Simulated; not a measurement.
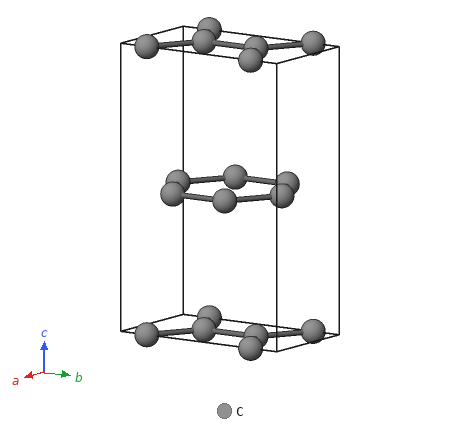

C, space group Fmmm (No. 69), a = 2.463 Å, b = 4.264 Å, c = 6.594 Å, α = 90.00°, β = 90.00°, γ = 90.00°

```tsv
site	Wyckoff	x	y	z
C	8h	0.5000	0.6667	0.0000
```

Origin: coordinates from a relaxation at fixed volume with DFT PBE+D3(BJ), scalar-relativistic, plane waves, PAW.

How is the cell volume shared among the sites in a plain Voronoi partition?

Answer.
```json
{"site": "C", "faces above 1 % of the sphere": "9", "volume (Å³)": "8.66", "solid angle by neighbour (%)": "C 100"}
```

Weighted by multiplicity the volumes add up to the cell volume, 69.3 Å³.

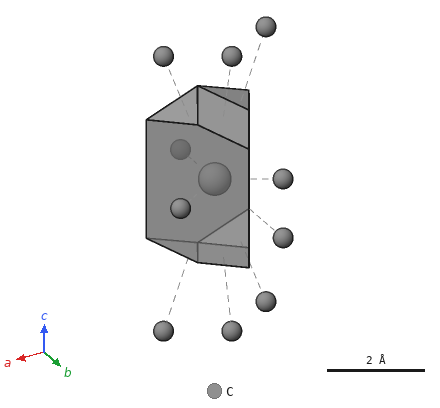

The computed Voronoi cell of C, with the neighbours that bound it.

The PBE+D3(BJ) fixed-volume relaxation behind this (2 atoms in its input) took 50 s of wall time on one thread of Arm Neoverse V2. The host was shared with other jobs. The program was a development build.
